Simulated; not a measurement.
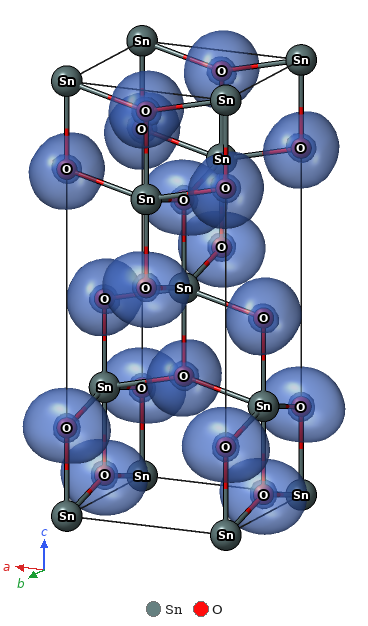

The picture shows: SnO₂. Isosurface of the ELF at 0.65 (blue), seen at an oblique angle. Core shells and regions of very low density are left out. Sticks mark near contacts.

Space group I4₁/amd; a cell that goes back to a database of computed crystals (as listed there, or changed since), not necessarily the ambient phase.

Level of theory: Kohn-Sham DFT of a periodic cell, PBEsol, built-in PAW.

Core electrons are frozen (PAW), and the valence fields are smoothed inside the atomic spheres.

Question: Describe the localisation domains.

Answer: At this value the surface marks out eight regions wrapped around O (the valence shell of each), counted in one cell of 12 atoms. Regions shared between cells count once.

Values along some short contacts:
Sn–O (2.06 Å): the ELF peaks at about 0.80 in the valence shell of O, 0.6 Å from its nucleus, and is about 0.25 at the midpoint (no shared electron pair shows on this line).

Question: Does the calculation make it a metal, or give it a gap?

Answer: It is gapped, with a Kohn–Sham gap of 1.5 eV on the k-point mesh (the band edges may lie off the mesh, which would make the gap smaller).

Time and hardware: a run of the PBEsol cell relaxation behind this (6 atoms in its input) needed 60 s of wall time on one thread of Intel Xeon at 2.3 GHz, with a peak memory of 0.51 GiB. Launch command: `dft run input.yaml --threads 1 --pin off --max-ram 3584MiB --backend cpu --events-out ev --progress --plain --runs-dir out`. The host was shared, so the time is rough. The program was a development build.
